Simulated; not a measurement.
**Run report: Sr₈RuO₄F₁₆, single-point calculation (part 1 of 2)**

Sr₈RuO₄F₁₆ (slab, 29 atoms in the cell), computed with DFT PBE+D3(BJ), scalar-relativistic, plane waves, PAW, no spin polarisation.

The structure derives from an entry of the Crystallography Open Database. It belongs to a series of runs on one base structure; here: the whole at its places in the relaxed adsorbed structure. Figures and captions count atoms from 1; the log counts them from 0 in places.

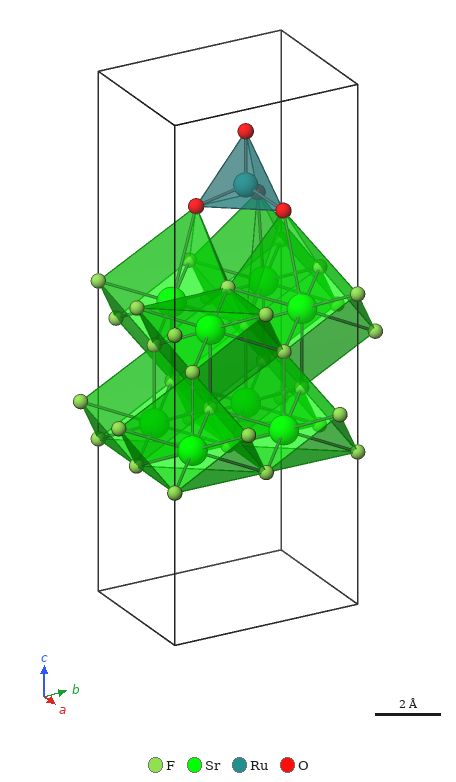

*The structure (polyhedral view of the cell of the calculation, with the vacuum cut short, seen slightly off an axis; polyhedra are completed across the faces of the cell).*

**Input file**
```yaml
crystal:
  lattice:
    - [8.22579208, 0.0, 0.0]
    - [-4.11289604, 7.1237449075, 0.0]
    - [0.0, 0.0, 25.7190483316]
  atoms:
    - { symbol: F, position: [0.5, 0.5, 0.3110535] }
    - { symbol: F, position: [0.5, 0.0, 0.3110535] }
    - { symbol: F, position: [0.0, 0.5, 0.3110535] }
    - { symbol: F, position: [0.0, 0.0, 0.3110535] }
    - { symbol: Sr, position: [0.3333333333, 0.1666666667, 0.3436962859] }
    - { symbol: Sr, position: [0.3333333333, 0.6666666667, 0.3436962859] }
    - { symbol: Sr, position: [0.8333333333, 0.1666666667, 0.3436962859] }
    - { symbol: Sr, position: [0.8333333333, 0.6666666667, 0.3436962859] }
    - { symbol: F, position: [0.6666666667, 0.3333333333, 0.3763390719] }
    - { symbol: F, position: [0.6666666667, 0.8333333333, 0.3763390719] }
    - { symbol: F, position: [0.1666666667, 0.3333333333, 0.3763390719] }
    - { symbol: F, position: [0.1666666667, 0.8333333333, 0.3763390719] }
    - { symbol: F, position: [0.8334670312, 0.6666965723, 0.4397496269] }
    - { symbol: F, position: [0.8333590049, 0.1666853722, 0.4397592203] }
    - { symbol: F, position: [0.3333537432, 0.6666781289, 0.4406181495] }
    - { symbol: F, position: [0.3333114339, 0.1665797866, 0.4397413907] }
    - { symbol: Sr, position: [0.6667068972, 0.3333161157, 0.4728301638] }
    - { symbol: Sr, position: [0.6685805046, 0.8342400987, 0.4733728477] }
    - { symbol: Sr, position: [0.16580262, 0.3314764968, 0.4733781343] }
    - { symbol: Sr, position: [0.1658873347, 0.8341756899, 0.4733997992] }
    - { symbol: F, position: [-0.0017667637, 0.4990627662, 0.5050828695] }
    - { symbol: F, position: [5.05024e-05, -7.0644e-06, 0.5049388092] }
    - { symbol: F, position: [0.5010288779, 0.4989555657, 0.5049723783] }
    - { symbol: F, position: [0.5009949726, 0.0018408585, 0.5050516522] }
    - { symbol: Ru, position: [0.3337552036, 0.6666930381, 0.6114640399] }
    - { symbol: O, position: [0.2213263532, 0.7788798872, 0.5893642223] }
    - { symbol: O, position: [0.3344347655, 0.6663324007, 0.6773664706] }
    - { symbol: O, position: [0.55783777, 0.7790759473, 0.5889007218] }
    - { symbol: O, position: [0.2214051716, 0.4425347411, 0.5889908187] }
basis:
  ecutwfc: 420
kpoints:
  mp_grid: { grid: [2, 2, 1] }
hamiltonian:
  xc: pbe
  dispersion: d3bj
scf:
  occupations: { method: gaussian, width: 0.05 }
output:
  forces: true
  eigenvalues: true
  write_density: true
  volumetric_format: npy
efield:
  axis: 3
  dipole_correction: true
  ramp_width: 0.04
```

Machine: 4 threads of Arm Neoverse V2, 24 GiB of memory available, shared host.

Launched with:
```bash
dft run input.yaml --threads 4 --pin off --max-ram 12288MiB --backend cpu --events-out ev --progress --plain --runs-dir out
```

**The program's output**
```
Engine: dft, aarch64-unknown-linux-gnu
Pseudopotentials: kind: paw
Pseudopotential: F, paw, valence charge 7, recommended cutoff 420 eV (normal), F.paw
Pseudopotential: Sr, paw, valence charge 10, recommended cutoff 420 eV (normal), Sr.paw
Pseudopotential: Ru, paw, valence charge 16, recommended cutoff 420 eV (normal), Ru.paw
Pseudopotential: O, paw, valence charge 6, recommended cutoff 420 eV (normal), O.paw
Functional definition: PBE
  parameter kappa = 0.804
  parameter beta = 0.06672455060314922
  exchange = pbe_x(kappa = kappa, mu = beta*pi^2/3)
  correlation = pbe_c(beta = beta)
Crystal: 29 atoms, lattice volume = 1507.096 Å³
Basis set: ecut = 420 eV, 29407 PW (Γ), exchange–correlation on 120×120×360 points (8 copies of the dense FFT grid, shifted against one another)
Bands: 145, of which v1, the nominal top of the filled ones, is band 116 counted from 1 (115 counted from 0)
Symmetry: 1 space group operations
Space group: P1 (ITA 1), of the structure as read, at distance tolerance 1.1e-4 Å
k-points: 4
Non-local potential: F, projectors of the file, l = 0: 2, l = 1: 2, l = 2: 1
Non-local potential: Sr, projectors of the file, l = 0: 3, l = 1: 2, l = 2: 2
Non-local potential: Ru, projectors of the file, l = 0: 3, l = 1: 2, l = 2: 2, l = 3: 1
Non-local potential: O, projectors of the file, l = 0: 2, l = 1: 2, l = 2: 1
PAW form: soft (Blöchl's): semilocal exchange-correlation on the pseudo side does not see the compensation charge
PAW one-centre angular grid: F, 110 points (default); XC on 64 Gauss nodes
PAW one-centre angular grid: Sr, 110 points (default); XC on 64 Gauss nodes
PAW one-centre angular grid: Ru, 590 points (default); XC on 64 Gauss nodes
PAW one-centre angular grid: O, 110 points (default); XC on 64 Gauss nodes
Initial density: superposition of atomic densities (neutral atoms: chi_scale 0, normalization atom), corrected by the library's trained network
Initial wavefunctions: pseudopotential atomic-orbital guess
Functional: x = pbe(κ = 0.804, μ = 0.2195149727645171), c = pbe(β = 0.06672455060314922)
SCF iter   1: F=—  HF=-49480.648407 eV  |F-HF|=—  |Δ(HF+E_count)|=         —  Δρ=5.46e-3  dr2=1.26e0  ethr=1.77e-3  p=-0.931 e·Å  D=-1.12e-1 V/Å  ΔV_dip=2.87 eV  dr2_dipole=1.87e-1  V_vac-E_F(+/−)=6.96/4.08 eV  ⟨swp⟩=9.2  Hψ=3044  notcnv=0  defer=82
efield: sawtooth ramp at fractional position 0.9742 (placed from the atoms, in the widest stretch of the axis that holds none; the zero of the levels goes with the place), width 0.0400; the density the first Hamiltonian is built on has a dipole p = -0.931 e·Å; the dipole correction subtracts the counter field D = -1.12e-1 V/Å, which shifts the + side's vacuum level by +2.87 eV against the − side's; the planar-averaged density in the ramp window peaks in size at 6.8e-6 e/Å³
preconditioner: auto → Resta (q_TF=auto, 1.997 Å⁻¹)  ε∞=1.8  [insulator: Δε(μ)=3.107 eV  Ē_g=15.165 eV  σ=0.050 eV  W_gap=1.00  n_scr=214 (ndim 8)  ℏωp=13.8 eV  f_vac=0.671  D(μ)=0.00/eV (n_scr^D=0)  ε∞_Penn≈1.8  vacuum switching on, ρ_ref=1.7e-2 e/Å³]
SCF iter   2: F=—  HF=-49480.343428 eV  |F-HF|=—  |Δ(HF+E_count)|=   3.05e-1  Δρ=8.99e-3  dr2=1.73e0  ethr=5.43e-4  p=-0.363 e·Å  D=-4.36e-2 V/Å  ΔV_dip=1.12 eV  dr2_dipole=1.18e-1  V_vac-E_F(+/−)=7.27/6.15 eV  ⟨swp⟩=3.0  Hψ=1168  notcnv=0  defer=96
SCF iter   3: F=—  HF=-49480.289741 eV  |F-HF|=—  |Δ(HF+E_count)|=   5.37e-2  Δρ=7.44e-3  dr2=1.28e0  ethr=5.43e-4  p=-0.113 e·Å  D=-1.36e-2 V/Å  ΔV_dip=0.35 eV  dr2_dipole=1.45e-3  V_vac-E_F(+/−)=6.73/6.38 eV  ⟨swp⟩=3.0  Hψ=1060  notcnv=0  defer=96
SCF iter   4: F=—  HF=-49480.142129 eV  |F-HF|=—  |Δ(HF+E_count)|=   1.48e-1  Δρ=3.46e-3  dr2=2.77e-1  ethr=5.43e-4  p=-0.035 e·Å  D=-4.14e-3 V/Å  ΔV_dip=0.11 eV  dr2_dipole=4.89e-4  V_vac-E_F(+/−)=6.74/6.63 eV  ⟨swp⟩=3.0  Hψ=692  notcnv=0  defer=96
SCF iter   5: F=—  HF=-49480.101712 eV  |F-HF|=—  |Δ(HF+E_count)|=   4.04e-2  Δρ=1.17e-3  dr2=3.46e-2  ethr=1.20e-4  p=0.062 e·Å  D=7.39e-3 V/Å  ΔV_dip=-0.19 eV  dr2_dipole=9.61e-5  V_vac-E_F(+/−)=6.67/6.86 eV  ⟨swp⟩=2.0  Hψ=744  notcnv=0  defer=96
SCF iter   6: F=—  HF=-49480.096501 eV  |F-HF|=—  |Δ(HF+E_count)|=   5.21e-3  Δρ=4.59e-4  dr2=2.76e-3  ethr=1.49e-5  p=0.093 e·Å  D=1.11e-2 V/Å  ΔV_dip=-0.29 eV  dr2_dipole=5.35e-5  V_vac-E_F(+/−)=6.64/6.93 eV  ⟨swp⟩=2.0  Hψ=1023  notcnv=0  defer=96
SCF iter   7: F=—  HF=-49480.096322 eV  |F-HF|=—  |Δ(HF+E_count)|=   1.79e-4  Δρ=1.31e-4  dr2=1.51e-4  ethr=1.19e-6  p=0.102 e·Å  D=1.23e-2 V/Å  ΔV_dip=-0.32 eV  dr2_dipole=1.33e-6  V_vac-E_F(+/−)=6.63/6.94 eV  ⟨swp⟩=2.0  Hψ=655  notcnv=0  defer=96
SCF iter   8: F=—  HF=-49480.096350 eV  |F-HF|=—  |Δ(HF+E_count)|=   2.79e-5  Δρ=6.99e-5  dr2=8.14e-5  ethr=6.52e-8  p=0.103 e·Å  D=1.23e-2 V/Å  ΔV_dip=-0.32 eV  dr2_dipole=1.43e-6  V_vac-E_F(+/−)=6.63/6.94 eV  ⟨swp⟩=2.0  Hψ=868  notcnv=0  defer=96
SCF iter   9: F=—  HF=-49480.095916 eV  |F-HF|=—  |Δ(HF+E_count)|=   4.34e-4  Δρ=4.90e-5  dr2=4.58e-5  ethr=3.51e-8  p=0.102 e·Å  D=1.22e-2 V/Å  ΔV_dip=-0.31 eV  dr2_dipole=2.10e-7  V_vac-E_F(+/−)=6.63/6.94 eV  ⟨swp⟩=2.0  Hψ=801  notcnv=0  defer=96
SCF iter  10: F=—  HF=-49480.095912 eV  |F-HF|=—  |Δ(HF+E_count)|=   4.16e-6  Δρ=1.04e-5  dr2=6.49e-7  ethr=1.98e-8  p=0.102 e·Å  D=1.22e-2 V/Å  ΔV_dip=-0.31 eV  dr2_dipole=1.61e-10  V_vac-E_F(+/−)=6.63/6.94 eV  ⟨swp⟩=2.0  Hψ=666  notcnv=0  defer=96
SCF iter  11: F=—  HF=-49480.095912 eV  |F-HF|=—  |Δ(HF+E_count)|=   5.92e-7  Δρ=5.76e-6  dr2=2.12e-7  ethr=2.80e-10  p=0.102 e·Å  D=1.22e-2 V/Å  ΔV_dip=-0.31 eV  dr2_dipole=2.44e-12  V_vac-E_F(+/−)=6.63/6.94 eV  ⟨swp⟩=2.5  Hψ=767  notcnv=0  defer=96
SCF iter  12: F=-49480.095913 eV  HF=-49480.095913 eV  |F-HF|=1.37e-9  |Δ(HF+E_count)|=   2.65e-7  Δρ=1.35e-6  dr2=1.58e-8  ethr=4.31e-11  p=0.102 e·Å  D=1.22e-2 V/Å  ΔV_dip=-0.31 eV  dr2_dipole=3.17e-11  V_vac-E_F(+/−)=6.63/6.94 eV  ⟨swp⟩=27.0  Hψ=4519  notcnv=0
SCF 1 converged in 12 iterations: F = -49480.095913 eV  dr2 = 1.58e-8
  greatest PAW one-centre occupation: 0.997 electrons in one spin orbital (limit 2), on the Ru atom at site 24 (counted from 0), in its partial waves of l = 0
```

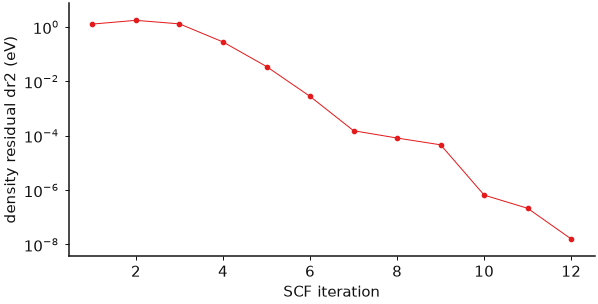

*Convergence of the self-consistent field: density residual dr2 against the SCF iteration.*

The residual falls almost steadily, with no more than small rises.

```
SCF converged after 12 iterations
Free energy (F): -49480.095913 eV
Harris-Foulkes:  -49480.095913 eV  (|F-HF|=1.37e-9)
Internal energy: -49480.095913 eV  (E = F + TS)
E sigma→0 (E₀):  -49480.095913 eV
Fermi energy:    -3.373291 eV
Dipole field:    D = 0.012192 V/Å  (p = 0.101543 e·Å, saw-weighted, corrected)
Work function:   Φ+ = 6.6296 eV   Φ− = 6.9431 eV
Levels:          The Fermi level and band energies are counted from a zero that moves with the ramp; work functions are not
--- Per-component energies (eV) ---
  E_band       = -3404.784169
  E_kinetic    = 6468.010010
  E_local      = -176675.499735  (includes V_loc(G=0)·N_el)
  E_nonlocal   = 3319.059092
  E_hartree    = 84385.463353
  E_xc         = -3154.655186
  E_vxc        = -3554.207771  (∫ρ·V_xc dr)
  E_paw        = -28850.700668  (= ΣΔE_a)
  E_vpaw       = -1736.836051  (= ΣTr[D̂ρ^β])
  E_aug_tail   = 0.042527  (compensation charges beyond the density's cutoff)
  E_efield     = 0.000619  (sawtooth field / dipole correction)
  E_vefield    = 3.708020  (∫n·V_field dr)
  E_ewald      = 65030.878506
  E_disp       = -2.694431  (pairwise vdW)
  E_smearing   = -0.000000  (= −TS)
  E_closure    = -0.000000  (closes the sum)
  Σ components = -49480.095913   (vs F -49480.095913, Δ=0.00e0)
--- Forces (eV/Å), atoms counted from 1 ---
  atom   1  F     -0.00129601     0.00085279     0.03692553
  atom   2  F      0.00033928    -0.00140648     0.03685733
  atom   3  F      0.00129674     0.00046382     0.03683878
  atom   4  F     -0.00032881     0.00008926     0.03695128
  atom   5  Sr    -0.00747888    -0.00523131    -0.17761059
  atom   6  Sr    -0.00049742     0.00019154    -0.11119368
  atom   7  Sr     0.00756552    -0.00412211    -0.17771710
  atom   8  Sr     0.00108720     0.00902755    -0.17732641
  atom   9  F      0.00029557    -0.00000116     0.11385355
  atom  10  F     -0.00462285    -0.00287624     0.12625431
  atom  11  F      0.00006179     0.00592357     0.12623827
  atom  12  F      0.00617679    -0.00344614     0.12628878
  atom  13  F     -0.00012881     0.00005998     0.00075638
  atom  14  F      0.00168477    -0.00092025    -0.00065627
  atom  15  F      0.00123030    -0.00077095     0.00004786
  atom  16  F      0.00044988    -0.00025534     0.00139174
  atom  17  Sr     0.00175714    -0.00013090    -0.00031069
  atom  18  Sr    -0.00236395    -0.00157286     0.00124849
  atom  19  Sr    -0.00042107     0.00243648     0.00078759
  atom  20  Sr    -0.00273058     0.00068302    -0.00134014
  atom  21  F     -0.00150427     0.00039521    -0.00027526
  atom  22  F      0.00103683    -0.00049372    -0.00026929
  atom  23  F     -0.00162315     0.00160040     0.00316212
  atom  24  F     -0.00149949     0.00067881     0.00060704
  atom  25  Ru     0.01251428     0.00246956    -0.00270727
  atom  26  O     -0.01117067     0.00675130    -0.00759304
  atom  27  O      0.00044990     0.00003124     0.00873743
  atom  28  O     -0.00273053    -0.00473955     0.00217672
  atom  29  O      0.00245523    -0.00570360    -0.00222682
  max |Σ_I F_I| component: 1.03e-4 eV/Å
--- Band table (eV) ---
```

The PBE+D3(BJ) single point behind this (29 atoms in its input) took 19 s of wall time on 4 threads of Arm Neoverse V2. The machine was shared with other jobs. The program was a development build.
